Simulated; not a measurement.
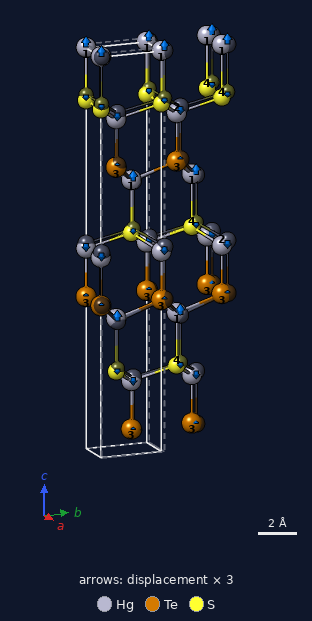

A symmetric starting cell of Hg$_{2}$TeS, drawn pale, and a changed version of it, drawn solid. The blue arrows show how the atoms are displaced (without the part that the change of the cell carries along), magnified 3 times. Besides, the cell is strained by −1.0 % along c and −4.0 % across it (volume −8.7 %). The picture is a ball-and-stick view of the conventional cell (3 times the calculation's cell), repeated 1 × 2 × 1 with one cell outlined, seen slightly off an axis. Lengths and directions refer to the drawn axes.

Computed with an electronic-structure code, DFT PBE, scalar-relativistic, plane waves, PAW. (plane-wave cutoff 420 eV; k-point mesh 12 × 12 × 12; occupations gaussian; smearing width 0.1 eV; no spin polarisation)

How are the atoms displaced, and what does the calculation give?

Answer. Atoms are displaced by up to 0.21 Å (root mean square over those that move 0.15 Å) relative to the cell: Hg1 0.21 Å along +c, S4 0.11 Å along −c, Te3 0.06 Å along +c. No relaxation follows. The starting cell wasn't computed here and needn't be at equilibrium, so the pressure needn't be due to the change alone. The pressure is 6.0 GPa (not all of it need come from the change, since the unchanged cell can be under pressure at this level too). The principal stresses (compression positive) are 5.1 GPa along c and 6.5 GPa across it. The largest force is 1.4 eV/Å, on Hg2, along +c. The forces mostly point back along the displacements (cosine −0.97). Near-neighbour distances before and after: Hg–S 2.578 → 2.881 Å, Hg–Te 2.866 → 2.619 Å, Hg–Te 2.828 → 2.669 Å, Hg–S 2.696 → 2.608 Å. The space group stays R3m (No. 160).

The PBE single point behind this (4 atoms in its input) took 2.5 min of wall time on one thread (processor not recorded). The program was a development build.
